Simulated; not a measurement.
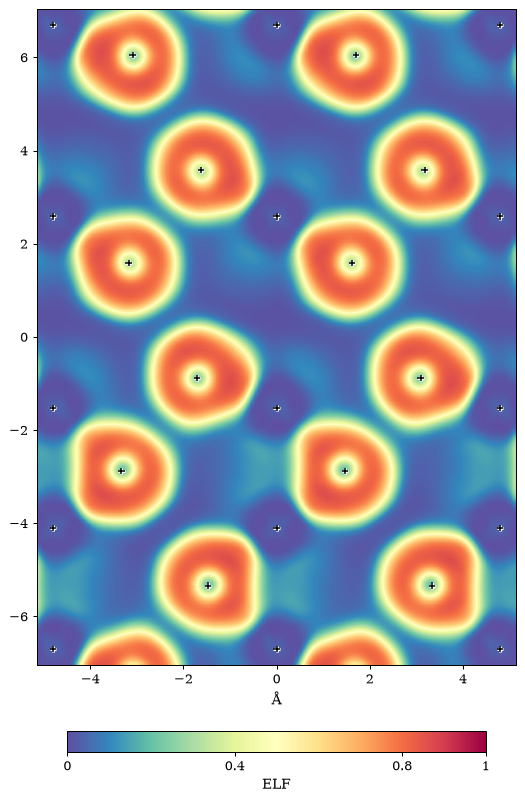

The electron localisation function on a plane through atoms (crosses mark nuclei in the plane).

Method: Kohn-Sham DFT of a periodic cell, PBE, built-in PAW.

Candidates:
A. Zn, a = 3.14 Å, b = 3.14 Å, c = 3.14 Å, α = 90.00°, β = 90.00°, γ = 90.00°. Space group Im-3m; a structure from a database of computed crystals, not necessarily the ambient phase.
B. SrFe$_{2}$As$_{2}$, a = 3.92 Å, b = 3.92 Å, c = 12.36 Å, α = 90.00°, β = 90.00°, γ = 90.00°. Space group I4/mmm; not relaxed (largest force 0.6 eV/Å); spin-polarised.
C. Al$_{2}$O$_{3}$, a = 4.80 Å, b = 4.80 Å, c = 13.39 Å, α = 90.00°, β = 90.00°, γ = 120.00°. Space group R-3; a structure from a database of computed crystals, not necessarily the ambient phase; computed pressure about 8 GPa in this cell.

### Which system is this?

Candidate C: Al$_{2}$O$_{3}$ on the (100) plane of the conventional cell, which holds Al and O. Al–O (1.83 Å): the ELF peaks at about 0.85 in the valence shell of O, 0.7 Å from its nucleus, and is about 0.80 at the midpoint. Al–O (1.92 Å): the ELF peaks at about 0.85 in the valence shell of O, 0.7 Å from its nucleus, and is about 0.80 at the midpoint.

Run times: 3 timed runs behind this (PBE single point) needed 0.56 s to 1.9 min of wall time each, on 2 to 4 threads of Arm Neoverse V2. Launch command of the longest: `dft run input.yaml --threads 2 --pin off --max-ram 5632MiB --backend cpu --events-out ev --progress --plain --runs-dir out`. The hosts were shared, so the times are rough. The program was a development build.
